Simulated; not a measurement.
HC32 (cell with a defect)

```yaml
crystal:
  lattice:
    - [5.67096, 0.00000, -3.40266]
    - [-2.86774, -4.92985, -3.35949]
    - [-2.86774, 4.92985, -3.35949]
  atoms:
    - { symbol: C, position: [0.41961, 0.04479, 0.54419] }
    - { symbol: C, position: [0.66227, 0.78799, 0.53768] }
    - { symbol: C, position: [0.91306, 0.53726, 0.53772] }
    - { symbol: C, position: [0.41988, 0.29482, 0.29527] }
    - { symbol: C, position: [0.16986, 0.29457, 0.54421] }
    - { symbol: C, position: [0.66881, 0.04480, 0.29501] }
    - { symbol: C, position: [0.91378, 0.78873, 0.28938] }
    - { symbol: C, position: [0.41960, 0.54374, 0.04523] }
    - { symbol: C, position: [0.16986, 0.54376, 0.29502] }
    - { symbol: C, position: [0.66881, 0.29455, 0.04524] }
    - { symbol: C, position: [0.90969, 0.04057, 0.04102] }
    - { symbol: C, position: [0.41394, 0.78869, 0.78914] }
    - { symbol: C, position: [0.16561, 0.78464, 0.04101] }
    - { symbol: C, position: [0.66226, 0.53722, 0.78843] }
    - { symbol: C, position: [0.91377, 0.28893, 0.78917] }
    - { symbol: C, position: [0.16560, 0.04055, 0.78508] }
    - { symbol: C, position: [0.58426, 0.95940, 0.45966] }
    - { symbol: C, position: [0.82900, 0.70396, 0.45321] }
    - { symbol: C, position: [0.08448, 0.45923, 0.45968] }
    - { symbol: C, position: [0.58653, 0.21192, 0.21237] }
    - { symbol: C, position: [0.33698, 0.21192, 0.46192] }
    - { symbol: C, position: [0.83251, 0.95928, 0.20843] }
    - { symbol: C, position: [0.08433, 0.70746, 0.20843] }
    - { symbol: C, position: [0.58425, 0.45920, 0.95985] }
    - { symbol: C, position: [0.33698, 0.46147, 0.21237] }
    - { symbol: C, position: [0.83251, 0.20798, 0.95973] }
    - { symbol: C, position: [0.05092, 0.92594, 0.92640] }
    - { symbol: C, position: [0.57776, 0.70392, 0.70437] }
    - { symbol: C, position: [0.33301, 0.70744, 0.95971] }
    - { symbol: C, position: [0.82899, 0.45276, 0.70440] }
    - { symbol: C, position: [0.08432, 0.20798, 0.70790] }
    - { symbol: C, position: [0.33301, 0.95925, 0.70788] }
    - { symbol: H, position: [0.94016, 0.81546, 0.81592] }
```

Spin-polarised.

The calculation used an electronic-structure code, DFT PBE+D3(BJ), scalar-relativistic, plane waves, PAW.

Q: What will maps of the valence pseudo-density and electron localisation function show?

A: C–H (1.12 Å): ρ is about 1.8 e/Å³ halfway; the ELF climbs to about 1 towards the hydrogen, as it does in any bond to H: a covalent bond by its length.
C–C (1.42 Å): the density is about 2 e/Å³ at the midpoint; the ELF peaks at about 0.95 between the atoms: a covalent bond.
C–C (1.49 Å): ρ is about 1.8 e/Å³ halfway; the ELF peaks at about 0.95 between the atoms: localised, covalent bonding.

Q: Does the calculation make it a metal, or give it a gap?

A: It is gapped, with a Kohn–Sham gap of 0.26 eV at the computed k-points, an upper bound to the gap of this method.

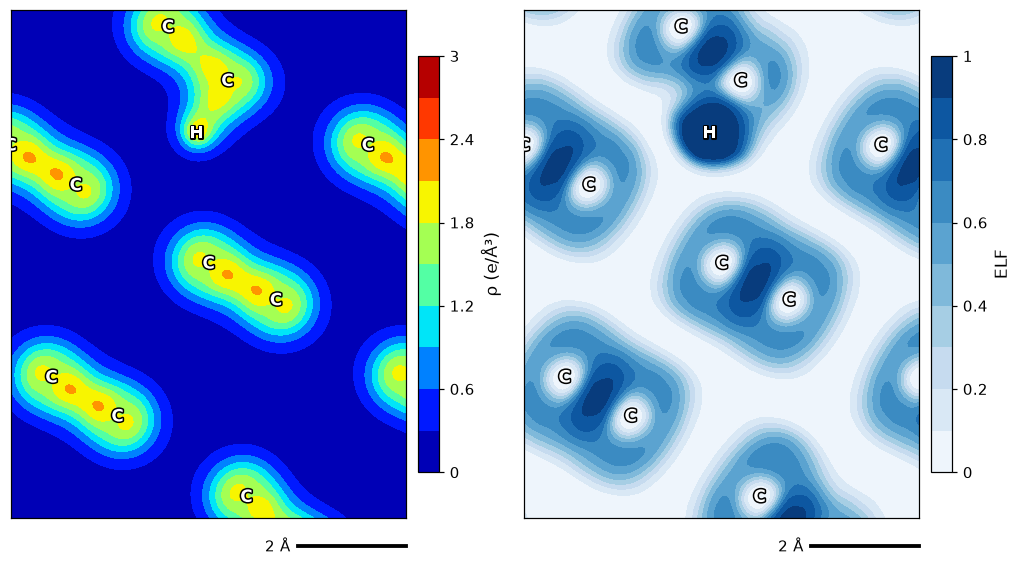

Computed valence pseudo-density and electron localisation function on the (101̄) plane of the calculation cell, in this order. 

In a PAW calculation such maps are meaningful between the atoms, not at the nuclei.

Time and hardware: the PBE+D3(BJ) relaxation behind this (33 atoms in its input) took 1.7 min of wall time on 4 threads of Arm Neoverse V2, with a peak memory of 0.81 GiB. The command was `dft run input.yaml --threads 4 --pin off --max-ram 10240MiB --backend cpu --events-out ev --progress --plain --runs-dir out`. The host was shared with other jobs. The program was a development build.
